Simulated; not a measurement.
# CaFeAsF (P4/nmm): from the first guess to the electronic structure, part 2 of 2

Task: find the zero-pressure cell of CaFeAsF (P4/nmm) and describe its electrons.

DFT PBE, scalar-relativistic, plane waves, PAW.

## (4) A single point with the electronic structure

input.yaml reads:

```yaml
crystal:
  lattice:
    - [3.883070692, 0.0, 0.0]
    - [0.0, 3.883070692, 0.0]
    - [0.0, 0.0, 8.3745460964]
  atoms:
    - { symbol: As, position: [0.5, 0.0, 0.1530968936] }
    - { symbol: As, position: [0.0, 0.5, 0.8469031064] }
    - { symbol: Fe, position: [0.0, 0.0, 0.0], spin: 0.32 }
    - { symbol: Fe, position: [0.5, 0.5, 0.0], spin: 0.32 }
    - { symbol: Ca, position: [0.0, 0.5, 0.341507388] }
    - { symbol: Ca, position: [0.5, 0.0, 0.658492612] }
    - { symbol: F, position: [0.0, 0.0, 0.5] }
    - { symbol: F, position: [0.5, 0.5, 0.5] }
basis:
  ecutwfc: 420
  ecutrho_ratio: 4
kpoints:
  mp_grid: { grid: [8, 8, 4] }
  band_path:
    path:
      - [[0.0, 0.0, 0.0], [0.0, 0.5, 0.0], [0.5, 0.5, 0.0], [0.0, 0.0, 0.0], [0.0, 0.0, 0.5], [0.0, 0.5, 0.5], [0.5, 0.5, 0.5], [0.0, 0.0, 0.5]]
      - [[0.0, 0.5, 0.0], [0.0, 0.5, 0.5]]
      - [[0.5, 0.5, 0.0], [0.5, 0.5, 0.5]]
    npoints: 14
hamiltonian:
  xc: pbe
scf:
  occupations: { method: gaussian, width: 0.05 }
  lower_state_search: "off"
  n_extra_bands: 34
output:
  forces: true
  stress: true
  eigenvalues: true
  populations: true
  dos: { projected: true, de: 0.02, nscf_kmesh: { grid: [12, 12, 6] } }
  bader: true
magnetization:
  spin_polarized: true
checkpoint:
  read: start.run
  write: ck
  compress: false
  write_wavefunctions: false
  write_every: 100000
```

start.run is the folder with the converged state of an earlier run on this cell.

On the command line:

```sh
$ dft run input.yaml --threads 4 --pin off --max-ram 10240MiB --backend cpu --events-out ev --progress --plain --runs-dir out
```

Standard output:

```text
Warning: checkpoint.read: spin seed differs: saved 5a2ced4d8a3d…, current c36c926f9693…; the loaded state replaces the seed-built initial guess (but the starting_ns of a DFT+U solve that opens without the state's occupation matrices), so the run may converge into the producing seed's basin, or, where the symmetry group that follows from this deck's starting moments and starting_ns does not hold the saved magnetisation, lose that magnetisation at its first build. Where atoms have moved since the state was saved, this difference can also decide whether moments are moved with them. A self-consistent run of this deck without the state starts from its starting moments and, under a DFT+U term, its starting_ns
Warning: RAYON_NUM_THREADS=4 ignored (pool sized by the plan → 4); use --threads N
scf.n_extra_bands = 34 over 48 filled bands (N_el = 96.0): the run solves 82 bands
Engine: dft, aarch64-unknown-linux-gnu
Pseudopotentials: kind: paw
Pseudopotential: As, paw, valence charge 15, recommended cutoff 420 eV (normal), As.paw
Pseudopotential: Fe, paw, valence charge 16, recommended cutoff 420 eV (normal), Fe.paw
Pseudopotential: Ca, paw, valence charge 10, recommended cutoff 420 eV (normal), Ca.paw
Pseudopotential: F, paw, valence charge 7, recommended cutoff 420 eV (normal), F.paw
Functional definition: PBE
  parameter kappa = 0.804
  parameter beta = 0.06672455060314922
  exchange = pbe_x(kappa = kappa, mu = beta*pi^2/3)
  correlation = pbe_c(beta = beta)
Crystal: 8 atoms, lattice volume = 126.273 Å³
Basis set: ecut = 420 eV, 2491 PW (Γ), exchange–correlation on 54×54×120 points (8 copies of the dense FFT grid, shifted against one another)
Bands: 82, of which v1, the nominal top of the filled ones, is band 48 counted from 1 (47 counted from 0)
Symmetry: 16 space group operations
Space group: P4/nmm (ITA 129), of the structure as read, at distance tolerance 5.0e-5 Å
Magnetic group: BNS 129.411 (UNI 1071), of the structure as read, at distance tolerance 5.0e-5 Å
k-points: 45 of 256
Non-local potential: As, projectors of the file, l = 0: 2, l = 1: 2, l = 2: 3, l = 3: 1
Non-local potential: Fe, projectors of the file, l = 0: 3, l = 1: 2, l = 2: 3, l = 3: 1
Non-local potential: Ca, projectors of the file, l = 0: 3, l = 1: 2, l = 2: 2
Non-local potential: F, projectors of the file, l = 0: 2, l = 1: 2, l = 2: 1
PAW form: soft (Blöchl's): semilocal exchange-correlation on the pseudo side does not see the compensation charge
PAW one-centre angular grid: As, 590 points (default); XC on 64 Gauss nodes
PAW one-centre angular grid: Fe, 590 points (default); XC on 64 Gauss nodes
PAW one-centre angular grid: Ca, 110 points (default); XC on 64 Gauss nodes
PAW one-centre angular grid: F, 110 points (default); XC on 64 Gauss nodes
Initial density: read from a saved state, or passed on in memory by an earlier SCF of this step, an earlier step, the calling program or the single point that the run made first
Starting moments: Σ|m| = 0.64 μB on 2 of 8 sites; this step starts from the density that it was given
Initial wavefunctions: pseudopotential atomic-orbital guess
Functional: x = pbe(κ = 0.804, μ = 0.2195149727645171), c = pbe(β = 0.06672455060314922)
iter 1 solved again at ethr=7.88e-6 eV; its pass at ethr=3.10e-3 eV (dr2=7.56e-3 eV) is discarded
SCF iter   1: F=—  HF=-23932.590985 eV  |F-HF|=—  |Δ(HF+E_count)|=         —  Δρ=2.71e-6 (↑2.71e-6 ↓2.69e-6)  dr2=1.14e-8  dr2_m=3.56e-11  M=0.522 μB ∫|m|=0.696 μB  β_m=0.30  ethr=7.88e-6  ⟨swp⟩=5.6  Hψ=48549  notcnv=0  defer=5
eigensolver tolerance schedule: the retry pair's looser diagonalisation over-reported the residual by 661372.45 of it (diagonalisation noise at an unbounded share of the residual, at the tolerance the schedule requests for it); recorded, not acted on — ethr = c·dr2/N_el stays at c = 1.0e-1
preconditioner: auto → Kerker (q_TF=auto, 2.606 Å⁻¹)  [metal: Δε(μ)=0.029 eV  Ē_g=16.313 eV  σ=0.050 eV  W_gap=0.31  n_scr=38 (ndim 8)  ℏωp=23.8 eV  f_vac=0.013  D(μ)=2.37/eV (n_scr^D=16)]
spin=Collinear: Kerker preconditioning applied to the charge; magnetization (m = ρ↑ − ρ↓) channel mixes plain (no charge-response kernel on spin).
SCF iter   2: F=—  HF=-23932.590998 eV  |F-HF|=—  |Δ(HF+E_count)|=   1.37e-5  Δρ=1.34e-6 (↑1.28e-6 ↓1.34e-6)  dr2=4.41e-9  dr2_m=6.50e-12  M=0.522 μB ∫|m|=0.696 μB  β_m=0.25  ethr=1.19e-11  ⟨swp⟩=9.4  Hψ=40564  notcnv=0
SCF iter   3: F=-23932.590998 eV  HF=-23932.590998 eV  |F-HF|=1.08e-9  |Δ(HF+E_count)|=  9.68e-10  Δρ=6.64e-7 (↑6.60e-7 ↓6.64e-7)  dr2=7.59e-10  dr2_m=1.66e-12  M=0.522 μB ∫|m|=0.696 μB  ethr=4.59e-12  ⟨swp⟩=2.0  Hψ=17828  notcnv=0
SCF 1 converged in 3 iterations: F = -23932.590998 eV  dr2 = 7.59e-10
NSCF: frozen V_eff on 129 k-points
NSCF: frozen V_eff on 112 k-points
SCF converged after 3 iterations
Magnetization: 0.5223 μB (48.2611 up, 47.7389 down)
Absolute magnetization: 0.6952 μB (∫|ρ↑−ρ↓|, with the PAW one-centre terms)
Spin contamination: 0.0099 ħ² per cell (⟨S²⟩ above its minimum at these occupations)
Per-site moments (μB) at R_I (Å): [(-0.018111792809152327, 0.9597505057153907), (-0.018111792809152608, 0.9597505057153907), (0.2886804335057157, 0.9597505057153907), (0.2886804335057152, 0.9597505057153907), (-0.0008755176221946642, 0.9701465570076522), (-0.0008755176221945872, 0.9701465570076523), (-0.001064925922824632, 0.9701465570076522), (-0.001064925922824623, 0.9701465570076522)]
Free energy (F): -23932.590998 eV
Harris-Foulkes:  -23932.590998 eV  (|F-HF|=1.08e-9)
Internal energy: -23932.588030 eV  (E = F + TS)
E sigma→0 (E₀):  -23932.589514 eV
Entropy (-TS):   -0.002969 eV (-0.371 meV/atom)
Fermi energy:    11.505896 eV
--- Per-component energies (eV) ---
  E_band       = -1283.957608
  E_kinetic    = 1891.585671
  E_local      = -13456.728071  (includes V_loc(G=0)·N_el)
  E_nonlocal   = -631.416246
  E_hartree    = 6163.651487
  E_xc         = -833.688185
  E_vxc        = -1016.435060  (∫ρ·V_xc dr)
  E_paw        = -8522.359553  (= ΣΔE_a)
  E_vpaw       = -398.274550  (= ΣTr[D̂ρ^β])
  E_aug_tail   = 0.005659  (compensation charges beyond the density's cutoff)
  E_ewald      = -8543.638791
  E_smearing   = -0.002969  (= −TS)
  E_closure    = -0.000000  (closes the sum)
  Σ components = -23932.590998   (vs F -23932.590998, Δ=0.00e0)
--- Forces (eV/Å), atoms counted from 1 ---
  atom   1  As     0.00000000     0.00000000    -0.00020784
  atom   2  As     0.00000000     0.00000000     0.00020784
  atom   3  Fe     0.00000000     0.00000000    -0.00000000
  atom   4  Fe     0.00000000     0.00000000     0.00000000
  atom   5  Ca    -0.00000000     0.00000000     0.00089031
  atom   6  Ca     0.00000000     0.00000000    -0.00089031
  atom   7  F      0.00000000     0.00000000     0.00000000
  atom   8  F      0.00000000     0.00000000     0.00000000
  max |Σ_I F_I| component: 1.80e-16 eV/Å
--- Stress (GPa, compression-positive) ---
       -0.004989       0.000000       0.000000
        0.000000      -0.004989       0.000000
        0.000000       0.000000      -0.007485
  P = ⅓ Tr σ = -0.0058 GPa (-0.058 kbar)
--- Band table (eV; the first three rows and the last of 90) ---
  k-point 0 ↑: bands = ["-75.1282", "-75.1104", "-41.3450", "-41.3450", "-41.2557", "-41.2557", "-41.0791", "-41.0585", "-29.6826", "-29.6579", "-23.8077", "-23.8047", "-23.7929", "-23.7913", "-23.7890", "-23.7890", "-23.7886", "-23.7886", "-23.7693", "-23.7690", "-13.7686", "-13.0026", "-10.7139", "-10.7139", "-10.6550", "-10.6550", "-10.6388", "-10.2988", "-0.8642", "0.4192", "4.4828", "4.4828", "4.5661", "5.0663", "5.9860", "5.9860", "6.8526", "7.4549", "8.0953", "8.0953", "8.9860", "8.9860", "9.1228", "10.7069", "11.1475", "11.3328", "11.5125", "11.5125", "12.1531", "12.3846", "14.1294", "14.1294", "14.2928", "14.3709", "14.7216", "15.3272", "15.4701", "15.8574", "15.9368", "16.7729", "16.7729", "16.8022", "16.8022", "17.0501", "17.8121", "17.9949", "19.1147", "19.3775", "19.3775", "21.0177", "22.0115", "22.0115", "22.3130", "23.0552", "24.7277", "24.8686", "25.0202", "25.0202", "25.0721", "25.0721", "25.7622", "26.3613"]
  k-point 1 ↑: bands = ["-75.1282", "-75.1104", "-41.3450", "-41.3450", "-41.2557", "-41.2557", "-41.0790", "-41.0585", "-29.6826", "-29.6579", "-23.8077", "-23.8047", "-23.7929", "-23.7913", "-23.7890", "-23.7890", "-23.7886", "-23.7886", "-23.7693", "-23.7690", "-13.7686", "-13.0026", "-10.7140", "-10.7140", "-10.6550", "-10.6550", "-10.6398", "-10.2977", "-0.8752", "0.4450", "4.4825", "4.4825", "4.4870", "5.0649", "5.9870", "5.9870", "6.9841", "7.4152", "8.0892", "8.0892", "8.9925", "8.9925", "9.1228", "10.7351", "11.1903", "11.3325", "11.5144", "11.5144", "12.1531", "12.2498", "14.0300", "14.1188", "14.1188", "14.6579", "14.9530", "15.2819", "15.4605", "15.8035", "15.9482", "16.7170", "16.7170", "16.7851", "16.8980", "16.8980", "17.6819", "18.0938", "19.0312", "19.2789", "19.2789", "21.4927", "21.8077", "22.1029", "22.1029", "24.1722", "24.7175", "24.8623", "24.9914", "24.9914", "25.2131", "25.2131", "25.3333", "25.8191"]
  k-point 2 ↑: bands = ["-75.1282", "-75.1104", "-41.3450", "-41.3450", "-41.2557", "-41.2557", "-41.0791", "-41.0585", "-29.6826", "-29.6579", "-23.8077", "-23.8047", "-23.7929", "-23.7913", "-23.7890", "-23.7890", "-23.7886", "-23.7886", "-23.7693", "-23.7690", "-13.7686", "-13.0026", "-10.7140", "-10.7140", "-10.6550", "-10.6550", "-10.6408", "-10.2966", "-0.8860", "0.4707", "4.4121", "4.4825", "4.4825", "5.0637", "5.9877", "5.9877", "7.1563", "7.3298", "8.0832", "8.0832", "8.9988", "8.9988", "9.1229", "10.7644", "11.2404", "11.3322", "11.5164", "11.5164", "12.1260", "12.1531", "13.8582", "14.1083", "14.1083", "15.0037", "15.0916", "15.1968", "15.4513", "15.7216", "15.9592", "16.5957", "16.6978", "16.6978", "16.9589", "16.9589", "17.4903", "18.2179", "18.9234", "19.1836", "19.1836", "21.2038", "22.1870", "22.1870", "23.2603", "23.3995", "24.7066", "24.8569", "25.0614", "25.0614", "25.2628", "25.2628", "25.4400", "25.8864"]
  k-point 44 ↓: bands = ["-74.7895", "-74.7895", "-41.0276", "-41.0276", "-40.9159", "-40.9159", "-40.7625", "-40.7625", "-29.6549", "-29.6549", "-23.8070", "-23.8070", "-23.7972", "-23.7972", "-23.7970", "-23.7970", "-23.7937", "-23.7937", "-23.7733", "-23.7733", "-13.6126", "-13.6126", "-10.7443", "-10.7443", "-10.6842", "-10.6842", "-10.2794", "-10.2794", "0.7368", "0.7368", "4.1607", "4.1607", "5.2232", "5.2232", "6.0991", "6.0991", "6.2055", "6.2055", "8.2824", "8.2824", "9.0901", "9.0901", "9.8584", "9.8584", "10.0117", "10.0117", "11.0709", "11.0709", "11.4837", "11.4837", "12.5970", "12.5970", "15.5678", "15.5678", "15.9259", "15.9259", "16.0027", "16.0027", "16.3266", "16.3266", "16.8774", "16.8774", "17.3930", "17.3930", "18.9351", "18.9351", "18.9754", "18.9754", "20.5140", "20.5140", "24.5088", "24.5088", "24.5179", "24.5179", "25.4277", "25.4277", "25.4523", "25.4523", "26.7758", "26.7758", "27.1004", "27.1004"]
--- Löwdin populations: 8 sites ---
  site symbol       q [e]    m [muB]
     0     As     15.6559    -0.0342
     1     As     15.6559    -0.0342
     2     Fe     15.7420     0.3039
     3     Fe     15.7420     0.3039
     4     Ca      8.3406    -0.0028
     5     Ca      8.3406    -0.0028
     6      F      7.7577    -0.0008
     7      F      7.7577    -0.0008
  spilling = 0.010497 (of n_electrons = 96.000000)
--- Bader charges: 8 sites ---
  site symbol  charge [e]  shift [e]    m [muB]
     0     As     -0.8353     0.0027    -0.0364
     1     As     -0.8353     0.0027    -0.0364
     2     Fe      0.1355     0.0027     0.3021
     3     Fe      0.1356     0.0027     0.3021
     4     Ca      1.5445     0.0003    -0.0024
     5     Ca      1.5445     0.0003    -0.0024
     6      F     -0.8447     0.0003    -0.0022
     7      F     -0.8447     0.0003    -0.0022
  estimated error of the sums over rays = 4.8e-4 e
```

Wall time 81 s (4 threads of Arm Neoverse V1, shared host); peak memory 1.7 GiB.

In short: volume 15.784 Å³/atom, pressure -0.01 GPa, a metal on this mesh, moments in the atoms' spheres Fe 0.29 μB.

Levels next to the Fermi level at the named points, in eV from the Fermi level:

| point | filled | empty |
| --- | --- | --- |
| Γ ↑ | -0.80 -0.36 -0.17 | 0.01 0.01 0.65 |
| X ↑ | -1.10 -0.69 -0.69 | 1.09 1.09 1.61 |
| M ↑ | -0.74 -0.38 -0.38 | 0.93 0.93 3.63 |
| Z ↑ | -0.74 -0.27 -0.17 | 0.01 0.01 0.62 |
| R ↑ | -1.09 -0.73 -0.73 | 1.23 1.23 1.64 |
| A ↑ | -0.74 -0.38 -0.38 | 0.93 0.93 3.99 |
| Γ ↓ | -2.24 -0.67 -0.25 | 0.22 0.30 0.30 |
| X ↓ | -0.80 -0.48 -0.48 | 1.23 1.23 1.74 |
| M ↓ | -0.43 -0.02 -0.02 | 1.09 1.09 3.68 |
| Z ↓ | -2.24 -0.61 -0.17 | 0.22 0.30 0.30 |
| R ↓ | -0.80 -0.52 -0.52 | 1.37 1.37 1.77 |
| A ↓ | -0.43 -0.02 -0.02 | 1.09 1.09 4.06 |

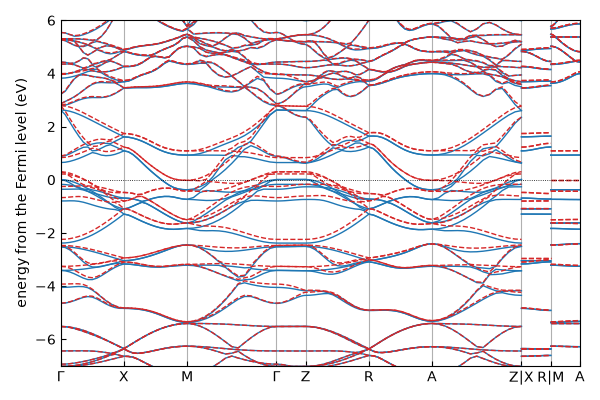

Bands along the path; spin up solid blue, spin down dashed red. Levels are joined in order of energy over 14 intervals a leg, so crossings can look like kinks. Deeper bands lie below the window.

Counts of states by energy window, in eV from the Fermi level:

| from | to | up | down | Fe 3d | As 4p | F 2p |
| --- | --- | --- | --- | --- | --- | --- |
| -7 | -6 | 3.82 | 3.81 | 0.02 | 0.18 | 7.07 |
| -6 | -5 | 1.77 | 1.73 | 0.09 | 0.27 | 2.96 |
| -5 | -4 | 1.69 | 1.66 | 0.60 | 1.93 | 0.14 |
| -4 | -3 | 2.64 | 2.54 | 1.85 | 2.93 | 0.10 |
| -3 | -2 | 1.67 | 1.71 | 1.44 | 1.76 | 0.03 |
| -2 | -1 | 1.89 | 1.64 | 3.10 | 0.13 | 0.01 |
| -1 | 0 | 4.05 | 3.89 | 6.98 | 0.50 | 0.02 |
| 0 | 1 | 1.30 | 1.33 | 1.76 | 0.52 | 0.01 |
| 1 | 2 | 2.24 | 2.64 | 2.60 | 1.37 | 0.02 |
| 2 | 3 | 0.30 | 0.40 | 0.23 | 0.27 | 0.00 |
| 3 | 4 | 2.78 | 2.66 | 0.33 | 0.16 | 0.04 |
| 4 | 5 | 5.17 | 5.19 | 0.25 | 0.27 | 0.06 |
| 5 | 6 | 3.19 | 3.26 | 0.14 | 0.32 | 0.07 |

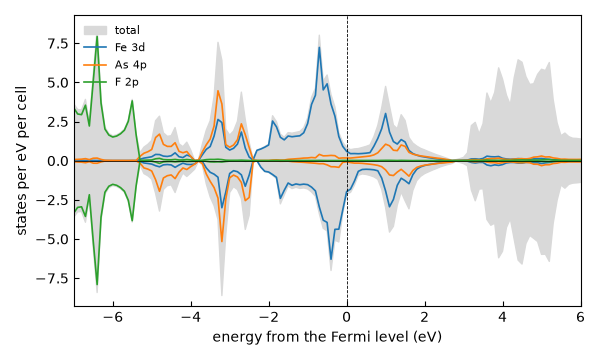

Total and projected density of states, spin up above the axis and spin down below, in bins of 0.1 eV; the range shown is -7 to 6 eV.

The projection uses the shells of the potentials' files: it has no valence p orbitals on Fe, Ca, nor d on Ca, so such weight is missing from the shares.

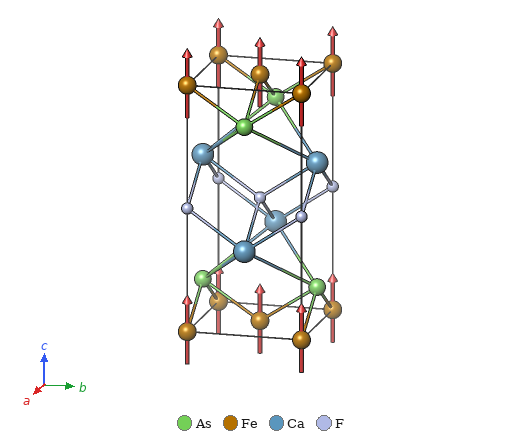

Spin moments on the atoms; the longest arrow is 0.29 μB, and the direction is arbitrary without spin–orbit coupling.

## (5) What came out

The summary covers parts 1 to 2. Changes of volume or cell count from the first structure of part 1.

| quantity | value |
| --- | --- |
| space group | P4/nmm (No. 129) |
| conventional cell | a = 3.883 Å, b = 3.883 Å, c = 8.375 Å, α = 90.00°, β = 90.00°, γ = 90.00° |
| volume | 15.784 Å³/atom |
| pressure | -0.01 GPa |
| gap | none (metal) |
| states at the Fermi level | about 4.9 (mean within 0.5 eV; 3.3 at the level itself) per eV per cell |
| spin moments in spheres | Fe 0.29 μB |
| Bader charges | As -0.84; Fe +0.14; Ca +1.54; F -0.84 e |

What this shows: Over the one relaxation shown the cell moved from 16.13 to 15.78 Å³/atom, a change of -2.2 %, where the pressure is zero within 0.01 GPa. Only this one magnetic order is considered here. There is no gap at this level of theory; the largest share of the states at the Fermi level is Fe 3d (89 % of the projected weight). Ca gives up the most charge, +1.54 e by Bader's partition. A measured lattice constant a of CaFeAsF is 3.8774 Å (296 K; “Growth and Characterization of Millimeter-sized Single Crystals of CaFeAsF”, 2015, arxiv:1505.06014); the calculated 3.883 Å misses it by +0.1 %. 2 values of this kind are on record (3.8774 to 3.8859 Å); this one was drawn at random, those with a stated uncertainty first. The calculation is for 0 K without zero-point motion. A measured lattice constant c of CaFeAsF is 8.5855 Å (296 K; “Growth and Characterization of Millimeter-sized Single Crystals of CaFeAsF”, 2015, arxiv:1505.06014); the calculated 8.375 Å misses it by -2.5 %. 2 values of this kind are on record (8.5855 to 8.595 Å); this one was drawn at random, those with a stated uncertainty first.
